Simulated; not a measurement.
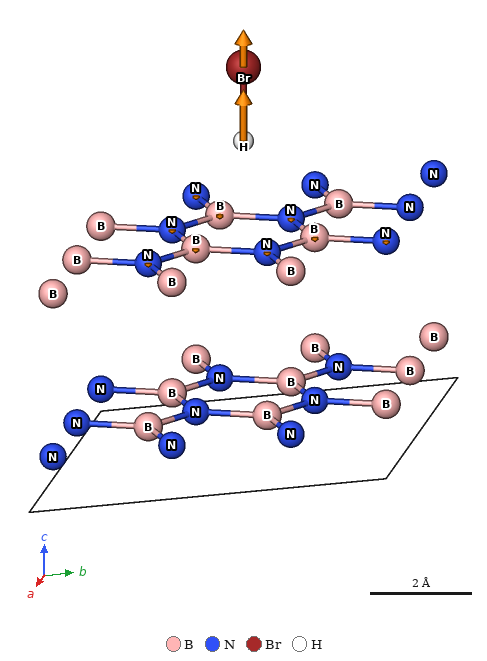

This is a constrained relaxation of a slab of composition B18HBrN18 (cut from the P6_3/mmc phase). The starting structure is drawn; orange arrows show the displacements, magnified 3 times.

The picture is a ball-and-stick view of the cell of the calculation, outlined in the plane, without the vacuum (origin shifted), seen slightly off an axis.

Case: 1 HBr a cell, inverted, over a hollow B-B-B site. The slab is the (0 0 1) face of BN with HBr on it. 18 atoms are held fixed.

Method: DFT PBE+D3(BJ), scalar-relativistic, plane waves, PAW. Set-up: plane-wave cutoff 420 eV; k-point mesh 3 × 3 × 1; occupations gaussian; smearing width 0.05 eV; no spin polarisation; dipole correction; atoms relaxed in a fixed cell; force threshold 0.04 eV/Å; at most 100 steps.

> Which element moves most?

Hydrogen: up to 0.36 Å, against 0.26 Å for bromine.

> Describe the change and its energy.

The energy falls by 0.138 eV per cell of the calculation in 4 geometry steps. Largest force component: 1.9 eV/Å at the start, 0.0095 eV/Å at the end. The largest move is that of the H atom, 0.36 Å along the normal (+c). By element the largest moves are H 0.36 Å, Br 0.26 Å, B 0.03 Å, N 0.03 Å. The cell doesn't change. Among the contacts that change: Br–H 1.529 → 1.433 Å. The run took 2.1 min on 4 threads of Arm Neoverse N1, on a shared host, peak memory 1.9 GiB.

Limits of the set-up: the periodic images lie only 7.5 Å apart, so the values are limited by the cell's size.
